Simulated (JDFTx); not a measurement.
BaH2: geometry relaxation (part 2 of 3)

BaH2 (6 atoms in the cell); Kohn-Sham DFT of a periodic cell, r2SCAN, SG15-PBE-1.2, no spin polarisation (JDFTx 1.7.0 (patched build)); cutoff 1088.45 eV, 3×3×2 k-mesh, fermi-dirac of 0.05 eV. The structure derives from a Materials Project entry.

Geometry of the input (Å; fractional positions):
```
4.4620  0.0000  0.0000
-2.2310  3.8642  0.0000
0.0000  0.0000  6.0553
Ba 0.3333  0.6667  0.2500
Ba 0.6667  0.3333  0.7500
H  0.0000  0.0000  0.0000
H  0.0000  0.0000  0.5000
H  0.6667  0.3333  0.2500
H  0.3333  0.6667  0.7500
```

**The program's output, continued**
```
# Ionic positions in lattice coordinates:
ion Ba   0.333333333333333   0.666666666666667   0.250000000000000 1
ion Ba   0.666666666666667   0.333333333333333   0.750000000000000 1
ion H  -0.000000000000000   0.000000000000000   0.000000000000000 1
ion H  -0.000000000000000  -0.000000000000000   0.500000000000000 1
ion H   0.666666666666667   0.333333333333333   0.250000000000000 1
ion H   0.333333333333333   0.666666666666667   0.750000000000000 1

# Forces in Cartesian coordinates:
force Ba   0.000000000000000  -0.000000000000000  -0.000000000000000 1
force Ba   0.000000000000000  -0.000000000000000   0.000000000000000 1
force H   0.000000000000000   0.000000000000000  -0.000000000000000 1
force H  -0.000000000000000   0.000000000000000   0.000000000000000 1
force H   0.000000000000000   0.000000000000000  -0.000000000000000 1
force H  -0.000000000000000  -0.000000000000000   0.000000000000000 1

# Energy components:
   Eewald =      -45.4554472624023802
       EH =        6.7183240426146025
     Eloc =      -25.5670892293705023
      Enl =        4.8318805003904481
      Exc =       -8.8997641514624579
       KE =       14.4131564035432458
-------------------------------------
     Etot =      -53.9589396966870467
       TS =        0.0000000000052864
-------------------------------------
        F =      -53.9589396966923331

LatticeMinimize: Iter:   2  F: -53.958939696692333  |grad|_K:  5.011e-04  alpha:  1.000e+00  linmin: -3.085e-01

-------- Electronic minimization -----------
Will mix electronic and kinetic density at each iteration.
	FillingsUpdate:  mu: +0.258279437  nElectrons: 24.000000
	FillingsUpdate:  mu: +0.257869622  nElectrons: 24.000000
SCF: Cycle:  0   F: -53.958943080584248   dF: -5.118e-05   |Residual|: 3.469e-03   |deigs|: 2.596e-06
	FillingsUpdate:  mu: +0.257874010  nElectrons: 24.000000
SCF: Cycle:  1   F: -53.958944765253655   dF: -1.685e-06   |Residual|: 1.989e-03   |deigs|: 1.791e-04
	FillingsUpdate:  mu: +0.257882744  nElectrons: 24.000000
[... 6 further cycles ...]
SCF: Cycle:  8   F: -53.958945809954187   dF: -9.192e-10   |Residual|: 3.831e-06   |deigs|: 7.090e-07
	FillingsUpdate:  mu: +0.257890868  nElectrons: 24.000000
SCF: Cycle:  9   F: -53.958945810615987   dF: -6.618e-10   |Residual|: 3.461e-06   |deigs|: 6.247e-08
SCF: Converged (|Delta E|<1.000000e-09 for 2 iters).

Setting wave functions to eigenvectors of Hamiltonian
# Lattice vectors:
R =
[       8.3739     -4.18695            0  ]
[   3.9612e-13      7.25201            0  ]
[            0            0      11.4718  ]
unit cell volume = 696.657

# Strain tensor in Cartesian coordinates:
[  -0.00689055  4.70404e-14            0  ]
[  4.69782e-14  -0.00689055            0  ]
[            0            0   0.00253179  ]

# Stress tensor in Cartesian coordinates [Eh/a0^3]:
[  7.50979e-07            0            0  ]
[            0  7.50979e-07            0  ]
[            0            0 -3.94307e-06  ]

# Ionic positions in lattice coordinates:
ion Ba   0.333333333333333   0.666666666666667   0.250000000000000 1
ion Ba   0.666666666666667   0.333333333333333   0.750000000000000 1
ion H  -0.000000000000000   0.000000000000000   0.000000000000000 1
ion H  -0.000000000000000  -0.000000000000000   0.500000000000000 1
ion H   0.666666666666667   0.333333333333333   0.250000000000000 1
ion H   0.333333333333333   0.666666666666667   0.750000000000000 1

# Forces in Cartesian coordinates:
force Ba   0.000000000000000  -0.000000000000000  -0.000000000000000 1
force Ba   0.000000000000000   0.000000000000000  -0.000000000000000 1
force H   0.000000000000000  -0.000000000000000   0.000000000000000 1
force H   0.000000000000000  -0.000000000000000  -0.000000000000000 1
force H   0.000000000000000   0.000000000000000  -0.000000000000000 1
force H   0.000000000000000  -0.000000000000000  -0.000000000000000 1

# Energy components:
   Eewald =      -45.4384015519359536
       EH =        6.7256908518201346
     Eloc =      -25.5909431503467673
      Enl =        4.8318867210802114
      Exc =       -8.8992181632560090
       KE =       14.4120394820279785
-------------------------------------
     Etot =      -53.9589458106104018
       TS =        0.0000000000055828
-------------------------------------
        F =      -53.9589458106159867

LatticeMinimize: Iter:   3  F: -53.958945810615987  |grad|_K:  3.197e-04  alpha:  1.000e+00  linmin: -9.981e-01

-------- Electronic minimization -----------
Will mix electronic and kinetic density at each iteration.
	FillingsUpdate:  mu: +0.257890868  nElectrons: 24.000000
	FillingsUpdate:  mu: +0.257275967  nElectrons: 24.000000
SCF: Cycle:  0   F: -53.958942893603506   dF: -1.497e-04   |Residual|: 5.621e-03   |deigs|: 7.510e-06
	FillingsUpdate:  mu: +0.257284856  nElectrons: 24.000000
SCF: Cycle:  1   F: -53.958947249258451   dF: -4.356e-06   |Residual|: 3.258e-03   |deigs|: 2.719e-04
	FillingsUpdate:  mu: +0.257300910  nElectrons: 24.000000
[... 10 further cycles ...]
SCF: Cycle: 12   F: -53.958950060469228   dF: -4.674e-10   |Residual|: 1.677e-06   |deigs|: 3.720e-08
	FillingsUpdate:  mu: +0.257311855  nElectrons: 24.000000
SCF: Cycle: 13   F: -53.958950060948546   dF: -4.793e-10   |Residual|: 1.492e-06   |deigs|: 6.298e-08
SCF: Converged (|Delta E|<1.000000e-09 for 2 iters).

Setting wave functions to eigenvectors of Hamiltonian
# Lattice vectors:
R =
[      8.36958     -4.18479            0  ]
[  4.25132e-13      7.24827            0  ]
[            0            0      11.5037  ]
unit cell volume = 697.871

# Strain tensor in Cartesian coordinates:
[  -0.00740368  5.03702e-14            0  ]
[  5.04188e-14  -0.00740368            0  ]
[            0            0   0.00531745  ]

# Stress tensor in Cartesian coordinates [Eh/a0^3]:
[  4.47405e-08            0            0  ]
[            0  4.47405e-08            0  ]
[            0            0 -1.68242e-07  ]

# Ionic positions in lattice coordinates:
ion Ba   0.333333333333333   0.666666666666667   0.250000000000000 1
ion Ba   0.666666666666667   0.333333333333333   0.750000000000000 1
ion H  -0.000000000000000   0.000000000000000   0.000000000000000 1
ion H  -0.000000000000000  -0.000000000000000   0.500000000000000 1
ion H   0.666666666666667   0.333333333333333   0.250000000000000 1
ion H   0.333333333333333   0.666666666666667   0.750000000000000 1

# Forces in Cartesian coordinates:
force Ba   0.000000000000000  -0.000000000000000  -0.000000000000000 1
force Ba  -0.000000000000000   0.000000000000000   0.000000000000000 1
force H  -0.000000000000000  -0.000000000000000  -0.000000000000000 1
force H  -0.000000000000000  -0.000000000000000   0.000000000000000 1
force H  -0.000000000000000  -0.000000000000000   0.000000000000000 1
force H   0.000000000000000   0.000000000000000  -0.000000000000000 1

# Energy components:
   Eewald =      -45.4130164774799496
       EH =        6.7369404653054694
     Eloc =      -25.6269300278957921
      Enl =        4.8319443452878135
      Exc =       -8.8984904593731127
       KE =       14.4106020932131429
-------------------------------------
     Etot =      -53.9589500609424277
       TS =        0.0000000000061205
-------------------------------------
        F =      -53.9589500609485455

LatticeMinimize: Iter:   4  F: -53.958950060948546  |grad|_K:  1.410e-05  alpha:  1.000e+00  linmin: -9.947e-01

-------- Electronic minimization -----------
Will mix electronic and kinetic density at each iteration.
	FillingsUpdate:  mu: +0.257311855  nElectrons: 24.000000
	FillingsUpdate:  mu: +0.257291213  nElectrons: 24.000000
SCF: Cycle:  0   F: -53.958950040526233   dF: -2.835e-07   |Residual|: 2.055e-04   |deigs|: 1.413e-08
	FillingsUpdate:  mu: +0.257291915  nElectrons: 24.000000
SCF: Cycle:  1   F: -53.958950064432678   dF: -2.391e-08   |Residual|: 1.289e-04   |deigs|: 9.254e-06
	FillingsUpdate:  mu: +0.257292538  nElectrons: 24.000000
SCF: Cycle:  2   F: -53.958950068521133   dF: -4.088e-09   |Residual|: 1.954e-05   |deigs|: 1.151e-05
	FillingsUpdate:  mu: +0.257292582  nElectrons: 24.000000
SCF: Cycle:  3   F: -53.958950069184176   dF: -6.630e-10   |Residual|: 1.341e-05   |deigs|: 4.486e-07
	FillingsUpdate:  mu: +0.257292670  nElectrons: 24.000000
SCF: Cycle:  4   F: -53.958950069451198   dF: -2.670e-10   |Residual|: 5.342e-06   |deigs|: 5.319e-07
SCF: Converged (|Delta E|<1.000000e-09 for 2 iters).

Setting wave functions to eigenvectors of Hamiltonian
# Lattice vectors:
R =
[      8.36931     -4.18466            0  ]
[  4.26895e-13      7.24804            0  ]
[            0            0      11.5051  ]
unit cell volume = 697.911

# Strain tensor in Cartesian coordinates:
[  -0.00743492  5.07115e-14            0  ]
[   5.0628e-14  -0.00743492            0  ]
[            0            0   0.00543912  ]

# Stress tensor in Cartesian coordinates [Eh/a0^3]:
[  -3.2711e-08            0            0  ]
[            0  -3.2711e-08            0  ]
[            0            0 -1.75532e-09  ]

# Ionic positions in lattice coordinates:
ion Ba   0.333333333333333   0.666666666666667   0.250000000000000 1
ion Ba   0.666666666666667   0.333333333333333   0.750000000000000 1
ion H  -0.000000000000000   0.000000000000000   0.000000000000000 1
ion H  -0.000000000000000  -0.000000000000000   0.500000000000000 1
ion H   0.666666666666667   0.333333333333333   0.250000000000000 1
ion H   0.333333333333333   0.666666666666667   0.750000000000000 1

# Forces in Cartesian coordinates:
force Ba   0.000000000000000  -0.000000000000000   0.000000000000000 1
force Ba  -0.000000000000000   0.000000000000000   0.000000000000000 1
force H  -0.000000000000000  -0.000000000000000  -0.000000000000000 1
force H  -0.000000000000000  -0.000000000000000   0.000000000000000 1
force H  -0.000000000000000   0.000000000000000   0.000000000000000 1
force H   0.000000000000000  -0.000000000000000  -0.000000000000000 1

# Energy components:
   Eewald =      -45.4121806187973576
       EH =        6.7373275846881064
     Eloc =      -25.6281402176046669
      Enl =        4.8319464295206194
      Exc =       -8.8984716050096502
       KE =       14.4105683577578976
-------------------------------------
     Etot =      -53.9589500694450521
       TS =        0.0000000000061458
-------------------------------------
        F =      -53.9589500694511983

LatticeMinimize: Iter:   5  F: -53.958950069451198  |grad|_K:  3.631e-06  alpha:  1.000e+00  linmin:  3.094e-01

-------- Electronic minimization -----------
Will mix electronic and kinetic density at each iteration.
	FillingsUpdate:  mu: +0.257292670  nElectrons: 24.000000
	FillingsUpdate:  mu: +0.257278590  nElectrons: 24.000000
SCF: Cycle:  0   F: -53.958950065188816   dF: -1.320e-08   |Residual|: 8.476e-05   |deigs|: 1.196e-09
	FillingsUpdate:  mu: +0.257278319  nElectrons: 24.000000
SCF: Cycle:  1   F: -53.958950068407511   dF: -3.219e-09   |Residual|: 4.997e-05   |deigs|: 6.290e-06
	FillingsUpdate:  mu: +0.257278404  nElectrons: 24.000000
SCF: Cycle:  2   F: -53.958950069159982   dF: -7.525e-10   |Residual|: 8.392e-06   |deigs|: 7.223e-06
	FillingsUpdate:  mu: +0.257278547  nElectrons: 24.000000
SCF: Cycle:  3   F: -53.958950069239954   dF: -7.997e-11   |Residual|: 6.439e-06   |deigs|: 3.020e-07
SCF: Converged (|Delta E|<1.000000e-09 for 2 iters).

Setting wave functions to eigenvectors of Hamiltonian
LatticeMinimize: 	Wolfe criterion not satisfied: alpha: 1  (E-E0)/|gdotd0|: 0.234053  gdotd/gdotd0: -1.75536 (taking cubic step)

-------- Electronic minimization -----------
Will mix electronic and kinetic density at each iteration.
	FillingsUpdate:  mu: +0.257278547  nElectrons: 24.000000
	FillingsUpdate:  mu: +0.257286686  nElectrons: 24.000000
SCF: Cycle:  0   F: -53.958950067611440   dF: -3.230e-09   |Residual|: 3.293e-05   |deigs|: 3.778e-10
	FillingsUpdate:  mu: +0.257286760  nElectrons: 24.000000
SCF: Cycle:  1   F: -53.958950069309253   dF: -1.698e-09   |Residual|: 3.511e-05   |deigs|: 2.319e-06
	FillingsUpdate:  mu: +0.257286784  nElectrons: 24.000000
SCF: Cycle:  2   F: -53.958950069282565   dF: +2.669e-11   |Residual|: 4.252e-05   |deigs|: 7.283e-07
	FillingsUpdate:  mu: +0.257286723  nElectrons: 24.000000
SCF: Cycle:  3   F: -53.958950069758089   dF: -4.755e-10   |Residual|: 1.960e-05   |deigs|: 3.940e-06
	FillingsUpdate:  mu: +0.257286683  nElectrons: 24.000000
SCF: Cycle:  4   F: -53.958950069838991   dF: -8.090e-11   |Residual|: 1.119e-05   |deigs|: 1.311e-06
SCF: Converged (|Delta E|<1.000000e-09 for 2 iters).

Setting wave functions to eigenvectors of Hamiltonian
# Lattice vectors:
R =
[      8.36939     -4.18469            0  ]
[  4.26409e-13       7.2481            0  ]
[            0            0      11.5051  ]
unit cell volume = 697.924

# Strain tensor in Cartesian coordinates:
[   -0.0074263  5.06106e-14            0  ]
[  5.05703e-14   -0.0074263            0  ]
[            0            0   0.00543968  ]

# Stress tensor in Cartesian coordinates [Eh/a0^3]:
[  7.64141e-09            0            0  ]
[            0  7.64141e-09            0  ]
[            0            0 -3.31924e-08  ]

# Ionic positions in lattice coordinates:
ion Ba   0.333333333333333   0.666666666666667   0.250000000000000 1
ion Ba   0.666666666666667   0.333333333333333   0.750000000000000 1
ion H  -0.000000000000000   0.000000000000000   0.000000000000000 1
ion H  -0.000000000000000  -0.000000000000000   0.500000000000000 1
ion H   0.666666666666667   0.333333333333333   0.250000000000000 1
ion H   0.333333333333333   0.666666666666667   0.750000000000000 1

# Forces in Cartesian coordinates:
force Ba  -0.000000000000000   0.000000000000000   0.000000000000000 1
force Ba   0.000000000000000   0.000000000000000  -0.000000000000000 1
force H  -0.000000000000000  -0.000000000000000   0.000000000000000 1
force H  -0.000000000000000  -0.000000000000000   0.000000000000000 1
force H   0.000000000000000  -0.000000000000000   0.000000000000000 1
force H  -0.000000000000000   0.000000000000000   0.000000000000000 1

# Energy components:
   Eewald =      -45.4119071100964007
       EH =        6.7374240580304976
     Eloc =      -25.6284841390246783
      Enl =        4.8319452044885249
      Exc =       -8.8984584714993069
       KE =       14.4105303882685050
-------------------------------------
     Etot =      -53.9589500698328450
       TS =        0.0000000000061439
-------------------------------------
        F =      -53.9589500698389912

LatticeMinimize: Iter:   6  F: -53.958950069838991  |grad|_K:  2.738e-06  alpha:  4.400e-01  linmin:  2.665e-01
LatticeMinimize: Converged (|Delta F|<1.000000e-06 for 2 iters).

Dumping 'run.eigStats' ...
	eMin: -0.806014 at state 0 ( [ +0.000000 +0.000000 +0.000000 ] spin 0 )
	HOMO: +0.218441 at state 0 ( [ +0.000000 +0.000000 +0.000000 ] spin 0 )
	mu  : +0.257287
	LUMO: +0.298678 at state 5 ( [ +0.333333 +0.333333 +0.500000 ] spin 0 )
	eMax: +0.440832 at state 2 ( [ +0.000000 +0.333333 +0.000000 ] spin 0 )
	HOMO-LUMO gap: +0.080237
	Optical gap  : +0.127117 at state 0 ( [ +0.000000 +0.000000 +0.000000 ] spin 0 )
Done!
```

**Trajectory as extended XYZ (Å, eV, eV/Å), 7 frames, from step=0 to step=6**
```
6
Lattice="4.4620 0.0000 0.0000 -2.2310 3.8642 0.0000 0.0000 0.0000 6.0553" Properties=species:S:1:pos:R:3:forces:R:3 step=0 energy=-1468.29410
Ba    0.0000    2.5762    1.5138    0.0000   0.0000   0.0000
Ba    2.2310    1.2881    4.5415    0.0000   0.0000   0.0000
H     0.0000    0.0000    0.0000    0.0000   0.0000   0.0000
H     0.0000    0.0000    3.0276    0.0000   0.0000   0.0000
H     2.2310    1.2881    1.5138    0.0000   0.0000   0.0000
H     0.0000    2.5762    4.5415    0.0000   0.0000   0.0000
6
Lattice="4.4550 0.0000 0.0000 -2.2275 3.8581 0.0000 0.0000 0.0000 6.0559" Properties=species:S:1:pos:R:3:forces:R:3 step=1 energy=-1468.29547
Ba    0.0000    2.5721    1.5140    0.0000   0.0000   0.0000
Ba    2.2275    1.2860    4.5419    0.0000   0.0000   0.0000
H     0.0000    0.0000    0.0000    0.0000   0.0000   0.0000
H     0.0000    0.0000    3.0279    0.0000   0.0000   0.0000
H     2.2275    1.2860    1.5140    0.0000   0.0000   0.0000
H     0.0000    2.5721    4.5419    0.0000   0.0000   0.0000
6
Lattice="4.4323 0.0000 0.0000 -2.2162 3.8385 0.0000 0.0000 0.0000 6.0607" Properties=species:S:1:pos:R:3:forces:R:3 step=2 energy=-1468.29755
Ba    0.0000    2.5590    1.5152    0.0000   0.0000   0.0000
Ba    2.2162    1.2795    4.5455    0.0000   0.0000   0.0000
H     0.0000    0.0000    0.0000    0.0000   0.0000   0.0000
H     0.0000    0.0000    3.0303    0.0000   0.0000   0.0000
H     2.2162    1.2795    1.5152    0.0000   0.0000   0.0000
H     0.0000    2.5590    4.5455    0.0000   0.0000   0.0000
6
Lattice="4.4313 0.0000 0.0000 -2.2156 3.8376 0.0000 0.0000 0.0000 6.0706" Properties=species:S:1:pos:R:3:forces:R:3 step=3 energy=-1468.29772
Ba    0.0000    2.5584    1.5177    0.0000   0.0000   0.0000
Ba    2.2156    1.2792    4.5530    0.0000   0.0000   0.0000
H     0.0000    0.0000    0.0000    0.0000   0.0000   0.0000
H     0.0000    0.0000    3.0353    0.0000   0.0000   0.0000
H     2.2156    1.2792    1.5177    0.0000   0.0000   0.0000
H     0.0000    2.5584    4.5530    0.0000   0.0000   0.0000
6
Lattice="4.4290 0.0000 0.0000 -2.2145 3.8356 0.0000 0.0000 0.0000 6.0875" Properties=species:S:1:pos:R:3:forces:R:3 step=4 energy=-1468.29783
Ba    0.0000    2.5571    1.5219    0.0000   0.0000   0.0000
Ba    2.2145    1.2785    4.5656    0.0000   0.0000   0.0000
H     0.0000    0.0000    0.0000    0.0000   0.0000   0.0000
H     0.0000    0.0000    3.0437    0.0000   0.0000   0.0000
H     2.2145    1.2785    1.5219    0.0000   0.0000   0.0000
H     0.0000    2.5571    4.5656    0.0000   0.0000   0.0000
6
Lattice="4.4288 0.0000 0.0000 -2.2144 3.8355 0.0000 0.0000 0.0000 6.0882" Properties=species:S:1:pos:R:3:forces:R:3 step=5 energy=-1468.29783
Ba    0.0000    2.5570    1.5221    0.0000   0.0000   0.0000
Ba    2.2144    1.2785    4.5662    0.0000   0.0000   0.0000
H     0.0000    0.0000    0.0000    0.0000   0.0000   0.0000
H     0.0000    0.0000    3.0441    0.0000   0.0000   0.0000
H     2.2144    1.2785    1.5221    0.0000   0.0000   0.0000
H     0.0000    2.5570    4.5662    0.0000   0.0000   0.0000
6
Lattice="4.4289 0.0000 0.0000 -2.2144 3.8355 0.0000 0.0000 0.0000 6.0882" Properties=species:S:1:pos:R:3:forces:R:3 step=6 energy=-1468.29783
Ba    0.0000    2.5570    1.5221    0.0000   0.0000   0.0000
Ba    2.2144    1.2785    4.5662    0.0000   0.0000   0.0000
H     0.0000    0.0000    0.0000    0.0000   0.0000   0.0000
H     0.0000    0.0000    3.0441    0.0000   0.0000   0.0000
H     2.2144    1.2785    1.5221    0.0000   0.0000   0.0000
H     0.0000    2.5570    4.5662    0.0000   0.0000   0.0000
```

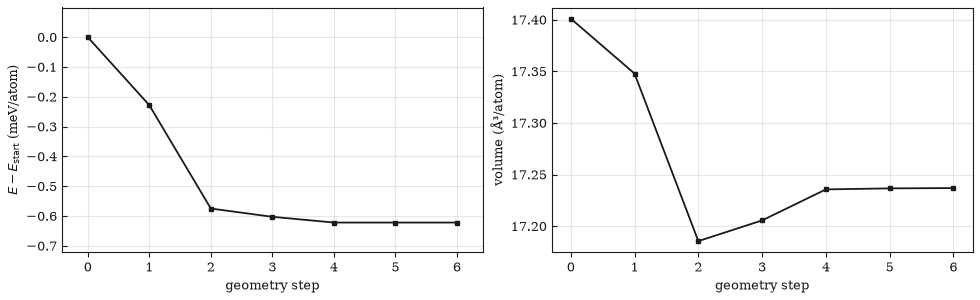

**Figure 1.** Progress of the relaxation, step by step (steps are counted from 0).

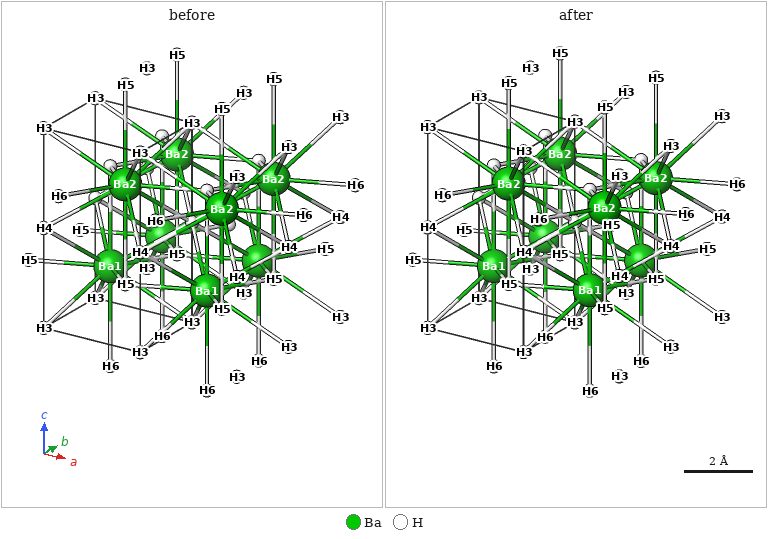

**Figure 2.** Before (left) and after (right) the relaxation, at one scale (ball-and-stick view of the cell of the calculation, repeated 2 × 2 × 1, with bonded neighbours outside it, seen slightly off an axis). No atom moves by more than 0.005 Å relative to the cell. The drawn cell changes as follows: a = b 4.462 → 4.429 Å (−0.7 %), c 6.055 → 6.088 Å (+0.5 %); the volume changes by −0.9 %. Among the contacts that change: Ba1–H5 2.576 → 2.557 Å, Ba1–H6 3.028 → 3.044 Å, Ba1–H3 2.988 → 2.976 Å. The space group stays P6_3/mmc (No. 194). The energy falls by 0.6 meV per atom in 6 geometry steps. All forces vanish by symmetry, so only the cell relaxes. (Atoms are counted from 1 in the order of the input.)

The command was `jdftx -c 2 -i BaH2.in -o BaH2.out`.
